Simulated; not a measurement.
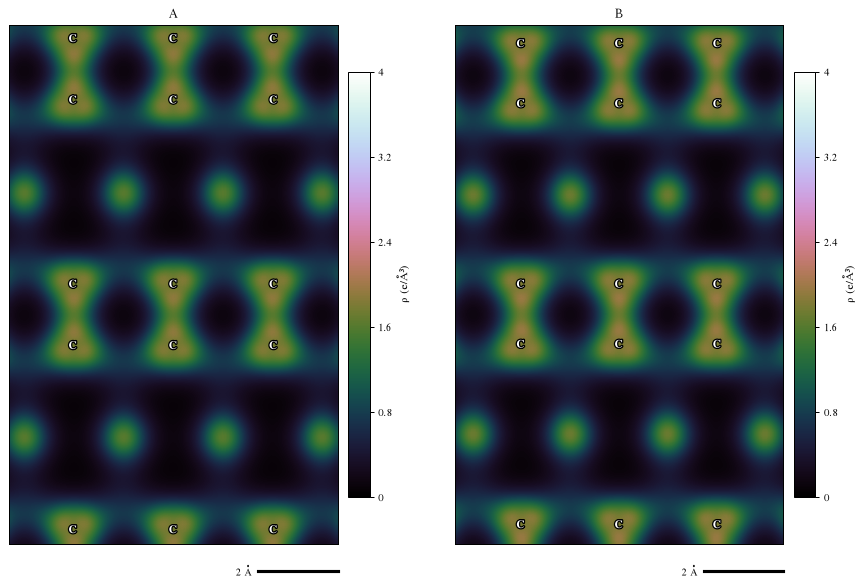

C. The valence charge density (pseudo) of two cells that differ in size, on the (100) plane of each (indices in the axes of the calculation cell), at one length scale and on one colour scale; one has 5.3 and the other 5.7 Å³ an atom.

All numbers below come from Kohn-Sham DFT of a periodic cell, revPBE, built-in PAW.

In a PAW calculation such maps are meaningful between the atoms, not at the nuclei.

> Which panel shows the smaller cell, and what does the compression change?

Panel B is the smaller cell, by 6 % in volume. From the larger cell to the smaller, C–C goes from 1.54 to 1.51 Å, and the density at its midpoint from 1.6 to 1.7 e/Å³; the pressure goes from 7 to 38 GPa; the Kohn–Sham gap goes from 4.4 eV to 4.5 eV.

Of two timed runs behind this (revPBE single point; inputs of 12 atoms), the shorter took 3.5 s of wall time and the longer 3.9 s, on 2 threads of Arm Neoverse V1. The hosts were shared with other jobs. The program was a development build.
